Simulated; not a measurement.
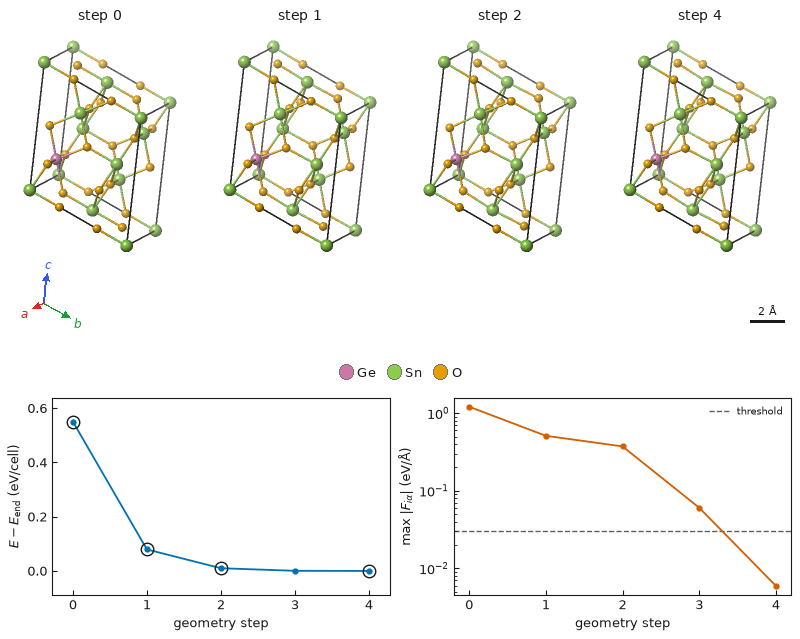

Frames of a relaxation of a defect cell of composition Sn7GeO16, marked on the history of the run. A ball-and-stick model of the cell of the calculation, seen slightly off an axis.

Theory: DFT PBE, scalar-relativistic, plane waves, PAW.

The input:
```yaml
crystal:
  lattice:
    - [-4.8271903401, 4.8271903401, 0.0]
    - [-4.8271903401, -4.8271903401, 0.0]
    - [4.8271903401, 0.0, 6.4763045079]
  atoms:
    - { symbol: Ge, position: [0.625, 0.125, 0.25] }
    - { symbol: Sn, position: [0.875, 0.375, 0.75] }
    - { symbol: Sn, position: [0.125, 0.625, 0.25] }
    - { symbol: Sn, position: [0.375, 0.875, 0.75] }
    - { symbol: Sn, position: [0.0, 1.0, 0.0] }
    - { symbol: Sn, position: [0.25, 0.25, 0.5] }
    - { symbol: Sn, position: [0.5, 0.5, 0.0] }
    - { symbol: Sn, position: [0.75, 0.75, 0.5] }
    - { symbol: O, position: [0.9315765235, 0.125, 0.25] }
    - { symbol: O, position: [0.1815765235, 0.375, 0.75] }
    - { symbol: O, position: [0.4315765235, 0.625, 0.25] }
    - { symbol: O, position: [0.6815765235, 0.875, 0.75] }
    - { symbol: O, position: [0.3184234765, 0.125, 0.25] }
    - { symbol: O, position: [0.5684234765, 0.375, 0.75] }
    - { symbol: O, position: [0.8184234765, 0.625, 0.25] }
    - { symbol: O, position: [0.0684234765, 0.875, 0.75] }
    - { symbol: O, position: [0.5, 0.1934234765, 0.0] }
    - { symbol: O, position: [0.75, 0.4434234765, 0.5] }
    - { symbol: O, position: [0.0, 0.6934234765, 0.0] }
    - { symbol: O, position: [0.25, 0.9434234765, 0.5] }
    - { symbol: O, position: [0.5, 0.8065765235, 0.0] }
    - { symbol: O, position: [0.75, 0.0565765235, 0.5] }
    - { symbol: O, position: [0.0, 0.3065765235, 0.0] }
    - { symbol: O, position: [0.25, 0.5565765235, 0.5] }
  host:
    lattice:
      - [4.8271903401, 0.0, 0.0]
      - [0.0, 4.8271903401, 0.0]
      - [0.0, 0.0, 3.238152254]
    atoms:
      - { symbol: Sn, position: [0.5, 0.5, 0.5] }
      - { symbol: Sn, position: [0.0, 0.0, 0.0] }
      - { symbol: O, position: [0.1934234765, 0.8065765235, 0.5] }
      - { symbol: O, position: [0.8065765235, 0.1934234765, 0.5] }
      - { symbol: O, position: [0.3065765235, 0.3065765235, 0.0] }
      - { symbol: O, position: [0.6934234765, 0.6934234765, 0.0] }
basis:
  ecutwfc: 420
  xc_grid: 2
kpoints:
  mp_grid: { grid: [3, 3, 3], shift: [0.0, 0.0, 0.0] }
hamiltonian:
  xc: pbe
scf:
  occupations: { method: gaussian, width: 0.02 }
output:
  forces: true
  stress: false
  eigenvalues: true
  charged_corrections: { defect_position: [0.625, 0.125, 0.25] }
  write_density: true
  write_potential: true
  elf: true
  volumetric_format: npy
relax:
  adjacent_minimum: "off"
  f_tol: 0.03
  max_steps: 40
```

Run as
```bash
dft run input.yaml --threads 8 --pin off --max-ram 16384MiB --backend cpu --events-out ev --progress --plain --runs-dir out
```

Q: What happens along the run?

A: The largest moves, 0.13 Å, are those of O17, O18, O21 and O22. O18 goes along [−1 −2 −2]. Largest moves by element: O 0.13 Å, Sn 0.05 Å. Ge stays in place. The cell stays as it was. Some distances before and after: Ge1–O17 2.089 → 1.961 Å, Ge1–O13 2.093 → 2.032 Å, Sn7–O17 2.093 → 2.148 Å, Sn5–O13 2.089 → 2.116 Å. Bond angles that change, for instance: O18–Sn8–O22 180.0° → 174.7°, Sn4–O21–Sn7 129.2° → 124.2°, O17–Sn4–O21 78.4° → 73.8°. Over 4 geometry steps the energy falls by 0.551 eV per cell of the calculation. Largest force component: 1.2 eV/Å at the start, 0.006 eV/Å at the end. From step 0 to 1: O atoms move most (0.09 Å), energy −0.471 eV per cell of the calculation. From step 1 to 2: O atoms move most (0.05 Å), energy −69.3 meV per cell of the calculation. From step 2 to 4: energy −10.0 meV per cell of the calculation.

Limits of the set-up: the periodic images lie only 6.8 Å apart, so the values are limited by the cell's size.

The PBE relaxation behind this (24 atoms in its input) took 17 s on 8 threads of Arm Neoverse V2, with a peak memory of 1.6 GiB. The machine was shared, and the program was a development build.
